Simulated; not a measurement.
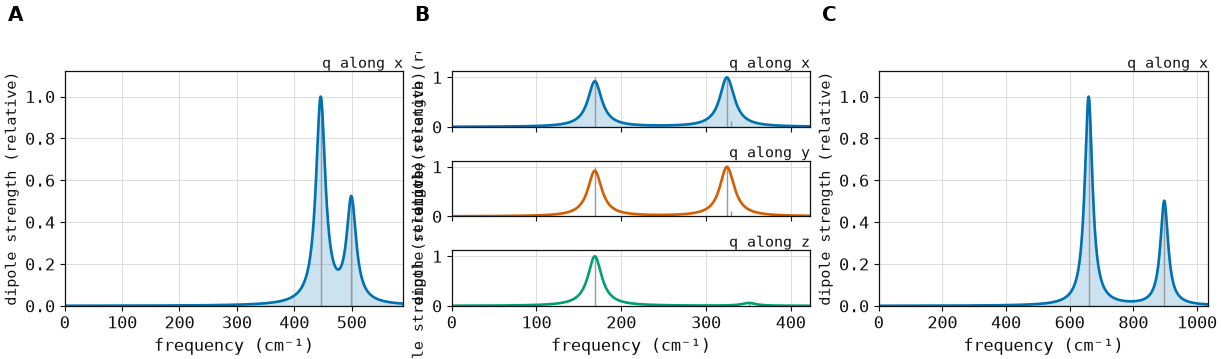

Each panel shows the polar optical modes, transverse and longitudinal, approaching the zone centre along x for one of these solids: AlN, F-43m (No. 216), 10.3 Å³/atom; AlP, F-43m (No. 216), 19.8 Å³/atom; ZrS₂, P-3m1 (No. 164), 20.6 Å³/atom.

How it was computed, with an electronic-structure code: optical phonons of an insulator on the approach to the zone centre along x, y and z with the field of polar modes, imaginary frequencies are negative; plane waves with PAW datasets. Level: LDA, no spin polarisation.

Q: Which panel belongs to which solid?

A: A is AlP (strongest line at 446.0, highest clear line at 499.5 cm⁻¹); B is ZrS₂ (strongest line at 168.8, highest clear line at 324.3 cm⁻¹); C is AlN (strongest line at 659.5, highest clear line at 897.2 cm⁻¹).

For ZrS₂, limits of the calculation: a crossing between the sampled k points may be missed; response not fully shown to be converged on the k mesh.

Run times: 3 timed runs behind this (LDA phonon) needed 21 s to 2.6 min of wall time each, on one thread of Intel Xeon Platinum 8488C (Sapphire Rapids). The hosts were shared, so the times are rough. The program was a development build.
